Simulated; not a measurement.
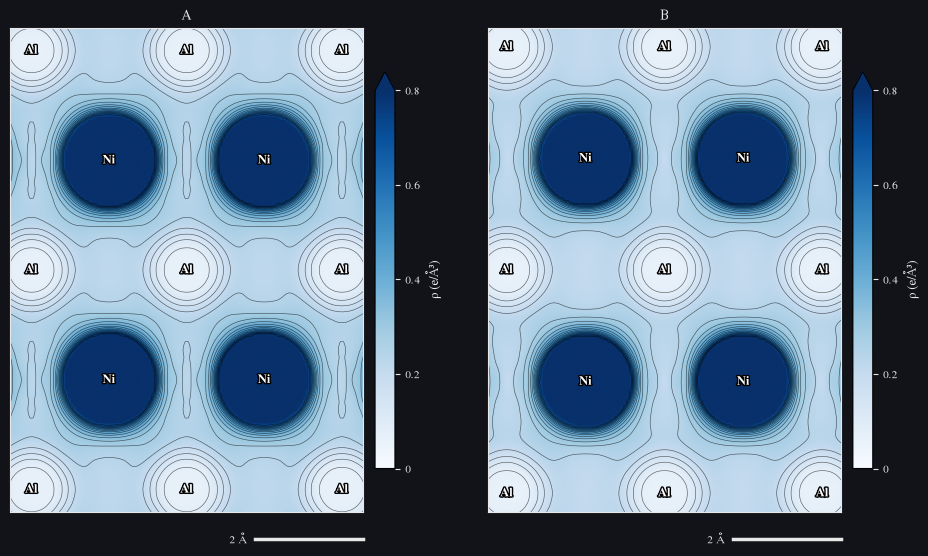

AlNi. The valence electron density of two cells that differ in size, on the (101) plane of each (indices in the axes of the calculation cell), at one length scale and on one colour scale: B has 12.4 Å³ an atom and A 11.8.

Computed with DFT, PBE, PAW with the program's default frozen-core files, scalar-relativistic.

The density is the valence pseudo-density of a PAW calculation; it isn't the true density close to the nuclei.

### What does the compression do to the bonding and the properties?

From the larger cell to the smaller, the shortest Al–Ni contact goes from 2.53 to 2.49 Å, and the density at its midpoint from 0.28 to 0.3 e/Å³; the pressure goes from −4.1 to 3.7 GPa.

Time and hardware: of two timed runs behind this, the shorter took 6.2 s of wall time and the longer 6.8 s, on one thread of Intel Xeon Platinum 8488C (Sapphire Rapids). Shared hosts; development build.
